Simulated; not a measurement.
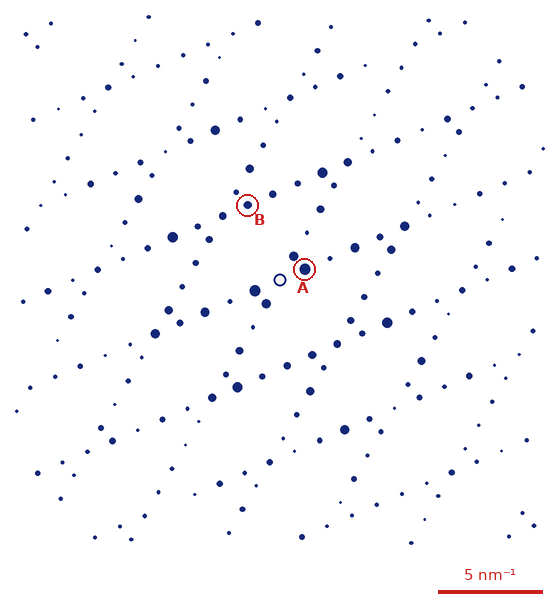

The pattern is a kinematic simulation for 200 kV electrons (no multiple scattering; isotropic B = 0.5 Å²). Two individuals of a reflection twin are superposed (a geometric construction: whether this twin forms is not tested; the second individual is smaller and so fainter). Crystal: AlClO, space group Pmmn (No. 59), a = 3.59 Å, b = 3.60 Å, c = 7.63 Å, zone axis [110]. Structure: the geometry relaxed (final pressure about -9.3 GPa) with DFT, PAW plane waves, r2scan.

In the first individual spot A is 0 0 -1 and spot B is -1 1 0.

On which plane is the crystal twinned?

Answer. (1-1-1). The spot positions of the combined pattern are mirror-symmetric about the row through 1 -1 -1 (d = 2.412 Å), which both individuals share, while a single individual has only symmetry 2mm without that mirror line. Friedel's law adds the mirror line at right angles, so a twin on (1-19) would give the same picture; the more widely spaced plane was used.

Which other reflections coincide?

Answer. Off the common row, 0 0 5, 1 -1 4, 1 -1 -6 and their kin fall on spots of the second individual; about 16 % of the first individual's visible spots are shared.

Timing: the run behind this (6 atoms in its input) took 80 s on 2 threads of Arm Neoverse V1. Launch command: `dft run input.yaml --threads 2 --pin off --max-ram 3584MiB --backend cpu --events-out ev --progress --plain --runs-dir out`. The host was shared, so the time is rough. The program was a development build.
